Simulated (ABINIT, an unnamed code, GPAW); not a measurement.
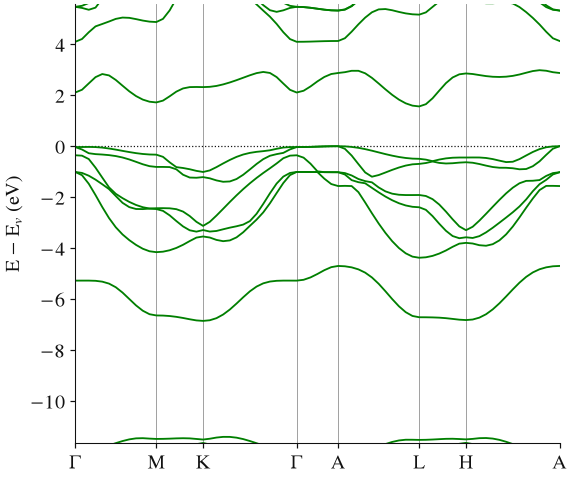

Band structure. Energies are counted from the top of the valence band. The path runs straight from each named point to the next.

> Which of these calculations gave it?
A. PtAl, space group P2_13 (No. 198), 8 atoms in the cell (cubic a = 4.879 Å); PBEsol+SOC
B. SnSeS, space group P3m1, 3 atoms in the cell (a = 3.760 Å, c = 6.364 Å (hexagonal axes)); TB-mBJ
C. wurtzite BN, space group P6_3mc, 4 atoms in the cell (a = 2.554 Å, c = 4.227 Å (hexagonal axes)); PBEsol

B. The bands leave a gap. The gap along this path is 1.56 eV and indirect, from the valence-band top at A to the conduction-band bottom at L; the smallest direct gap is 2.05 eV, at M. At Γ the top valence band lies only 0.03 eV lower. Two bands meet at the valence-band top at A: it is doubly degenerate (spin aside). The top valence band spans 1.0 eV and the lowest conduction band 1.4 eV. A hexagonal (primitive) lattice: the path Γ–M–K–Γ–A–L–H–A runs through the special points of its Brillouin zone.

Computed with ABINIT 10.8.3 (patched build): TB-mBJ, JTH PAW LDA v2.0, no spin polarisation, no spin-orbit coupling, 7×7×3 k mesh, 707 eV cutoff.

The constant c of TB-mBJ comes from the pseudo density here, which moves gaps by up to 0.3 eV between sets of potentials. The PAW data sets were made with another functional. Spin-orbit coupling is left out, which matters for Sn and Se. The cell comes from a database of computed structures, and whether it is the stable form of this composition wasn't checked.

Wall time: PBEsol band structure in the unnamed code (4 atoms), 28 s on 2 threads of Intel Xeon at 2.5 GHz (Skylake/Cascade Lake). The hosts were shared with other jobs. One program was a development build of the unnamed code.
